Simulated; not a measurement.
Consider Ga.

The calculation's input:

```
crystal:
  lattice:
    - [-1.404, 1.404, 2.262435]
    - [1.404, -1.404, 2.262435]
    - [1.404, 1.404, -2.262435]
  atoms:
    - { symbol: Ga, position: [0.0, 0.0, 0.0] }
basis:
  ecutwfc: 420
kpoints:
  mp_grid: { grid: [24, 24, 24] }
hamiltonian:
  xc: pbesol
scf:
  occupations: { method: gaussian, width: 0.15 }
output:
  forces: true
  stress: true
  eigenvalues: true
  write_density: true
  write_potential: true
  elf: true
  volumetric_format: npy
```

Launched as:

```sh
dft run input.yaml --threads 1 --pin off --max-ram 2560MiB --backend cpu --events-out ev --progress --plain --runs-dir out
```

Below, planes, directions and counts refer to the conventional cell (a = 2.81 Å, b = 2.81 Å, c = 4.52 Å, α = 90.00°, β = 90.00°, γ = 90.00°).

Space group I4/mmm; changed on purpose from its base cell (strain +0.000 along x and y, +0.015 along z, atoms carried along); computed without spin polarisation.

Method: DFT PBEsol, scalar-relativistic, plane waves, PAW.

What can the converged valence pseudo-density and electron localisation function tell about the bonding?

Ga–Ga (2.81 Å): ρ at the midpoint is about 0.22 e/Å³; the ELF is about 0.40 at the midpoint.

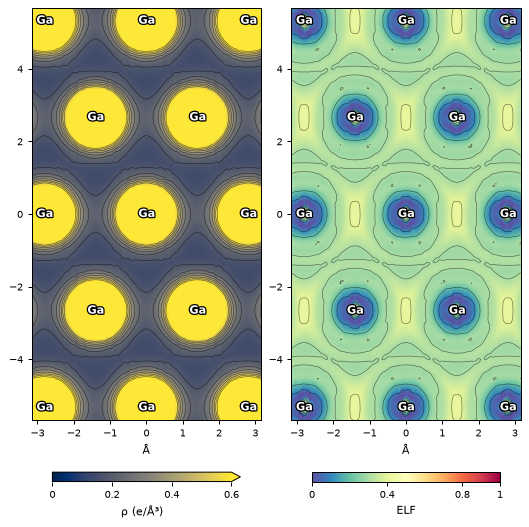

Computed valence pseudo-density and electron localisation function on the (011) plane of the conventional cell, in this order. 

The density is the valence pseudo-density of a PAW calculation; it isn't the true density close to the nuclei.

The PBEsol single point behind this needed 18 s on one thread of Arm Neoverse V1, with a peak memory of 0.47 GiB. The host was shared with other jobs. The program was a development build.
